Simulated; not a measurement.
## Electronic structure of ZrBrN in real space

```yaml
crystal:
  lattice:
    - [0.00000, 6.53510, 0.00000]
    - [-3.64123, 0.00000, 0.00000]
    - [0.00000, -2.17837, 9.77935]
  atoms:
    - { symbol: Zr, position: [0.37606, 0.50000, 0.63046] }
    - { symbol: Zr, position: [0.87606, 0.00000, 0.63046] }
    - { symbol: Zr, position: [0.62394, 0.50000, 0.36954] }
    - { symbol: Zr, position: [0.12394, 0.00000, 0.36954] }
    - { symbol: Br, position: [0.10720, 0.50000, 0.83071] }
    - { symbol: Br, position: [0.60720, 0.00000, 0.83071] }
    - { symbol: Br, position: [0.89280, 0.50000, 0.16929] }
    - { symbol: Br, position: [0.39280, 0.00000, 0.16929] }
    - { symbol: N, position: [0.30721, 0.50000, 0.41257] }
    - { symbol: N, position: [0.80721, 0.00000, 0.41257] }
    - { symbol: N, position: [0.69279, 0.50000, 0.58743] }
    - { symbol: N, position: [0.19279, 0.00000, 0.58743] }
```

Space group C2/m; a cell that goes back to a database of computed crystals (as listed there, or changed since), not necessarily the ambient phase; started from the database structure prototype, which need not be the ambient phase; changed on purpose from its base cell (uniaxial y strain +3.6%).

Computed with DFT, PBE, plane waves, PAW.

In a PAW calculation such maps are meaningful between the atoms, not at the nuclei.

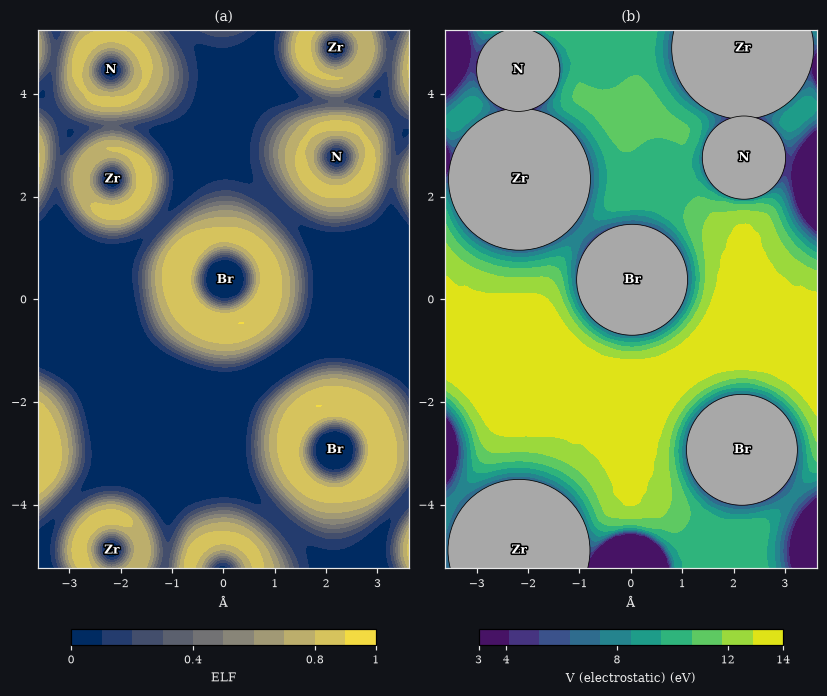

Figure 1. (a) ELF; (b) electrostatic potential (local pseudopotential plus Hartree) felt by an electron on the (010) plane of the conventional cell. Grey discs cover the atomic cores in the potential map.

**Describe what can be read from this map.**

The plane passes through Zr, Br and N nuclei.
Zr–N (2.13 Å): the ELF peaks at about 0.85 in the valence shell of N, 0.6 Å from its nucleus, and drops to about 0.30 between the two atoms.
Zr–Br (2.94 Å): the ELF is about 0.35 at the midpoint and 0.10 at its lowest between the atoms; no shared electron pair shows on this line.
The features right at Zr lie inside the PAW spheres, where the map follows smoothed inner orbitals and isn't to be read closely.
Outside the cores the potential energy rises away from the atoms and is highest about 2.7 Å from the nearest atoms; its zero is arbitrary.

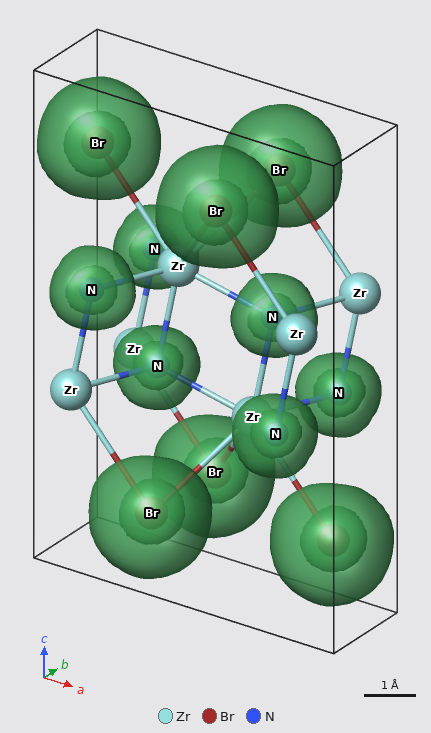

Figure 2. Isosurface of the ELF at 0.75 (green), seen slightly off an axis. Only the valence region is drawn (cores and ρ < 0.01 e/Å³ removed). Sticks mark near contacts.

**Where are the electrons localised?**

The ELF exceeds this value in four regions wrapped around Br (the valence shell of each) and four regions wrapped around N (the valence shell of each), counted in one cell of 12 atoms. Regions shared between cells count once. Profiles from the grid: Zr–Br (2.88 Å): the ELF is about 0.35 at the midpoint.

**Metal or insulator at this level of theory?**

It is gapped, with a Kohn–Sham gap of 1.5 eV at the computed k-points, an upper bound to the gap of this method.

The PBE single point behind this (6 atoms in its input) took 9.8 s of wall time on 4 threads of Arm Neoverse V2, with a peak memory of 0.67 GiB. Launch command: `dft run input.yaml --threads 4 --pin off --max-ram 4608MiB --backend cpu --events-out ev --progress --plain --runs-dir out`. The host was shared, so the time is rough. The program was a development build.
